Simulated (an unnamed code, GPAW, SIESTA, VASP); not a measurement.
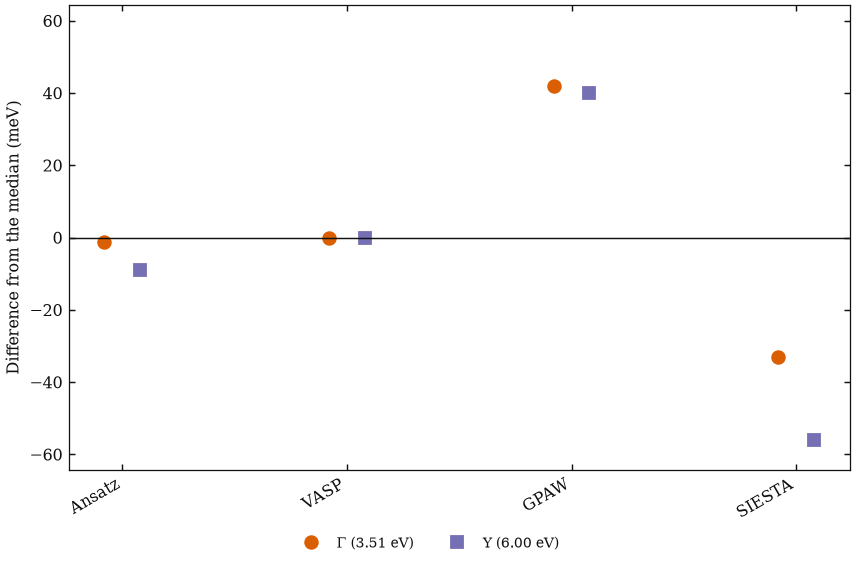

Lowest conduction level at each named k point, counted from the valence-band top at Γ, for Al2O3, space group Pnnm, 10 atoms in the cell; a = 4.61 Å, b = 9.56 Å, c = 3.12 Å, α = 90.00°, β = 90.00°, γ = 90.00°. Four programs ran PBE (no spin polarisation, no spin-orbit coupling) on the same cell and 6×3×9 k mesh. The plot shows each result less the median of the plane-wave runs, which the legend gives. In reduced coordinates of the cell that was run, Y is (0.5, 0, 0).

> What spread should one expect between these programs?

The plane-wave programs (unnamed code, VASP and GPAW) agree within 50 meV at these points. SIESTA departs by up to −56 meV (at Y).

| program | kind | valence electrons | Γ (eV) | Y (eV) |
| --- | --- | --- | --- | --- |
| unnamed code | plane waves | 48 | 3.508 | 5.987 |
| VASP | plane waves | 48 | 3.509 | 5.996 |
| GPAW | plane waves | 48 | 3.551 | 6.036 |
| SIESTA | local basis | 48 | 3.476 | 5.940 |

Settings. unnamed-code NC, 1240 eV cutoff, Fermi-Dirac smearing of 0.05 eV (unnamed code). VASP PAW PBE potentials, release 64 (Al, O), 520 eV cutoff, Fermi-Dirac smearing of 0.05 eV (VASP). GPAW PAW data sets (gpaw-data 1.2.1), 800 eV cutoff, Fermi-Dirac smearing of 0.05 eV (GPAW). PseudoDojo 0.4 standard (PBE files), DZP (energy shift 0.003 Ry) basis, Fermi-Dirac smearing of 0.05 eV (SIESTA).

LDA, GGA and most meta-GGA functionals understate gaps. The usual form of Al2O3 is corundum. SIESTA: the basis of atomic orbitals isn't converged, which shifts gaps and empty levels.

Cost of the runs:

- unnamed code: 13 s of wall time on 4 threads of an Arm Neoverse V2, started by `dft run input.yaml --threads 4 --pin off --max-ram 11264MiB --backend cpu --events-out ev --progress --plain --runs-dir out`.
- VASP: on 1 core of an Intel Xeon Platinum 8259CL (Skylake/Cascade Lake), started by `mpirun -np 1 vasp_std > vasp.out`.
- GPAW: on 1 thread of an Intel Xeon at 2.7 GHz, started by `OMP_NUM_THREADS=1 python run.py`.
- SIESTA: on 1 thread of an Intel Xeon 6975P-C (Granite Rapids), started by `siesta < Al2O3.fdf > Al2O3.out 2>&1`.

Time is that of a single run on a host shared with other jobs, which can slow it. Time includes anything else that the run computed. The unnamed code was a development build.
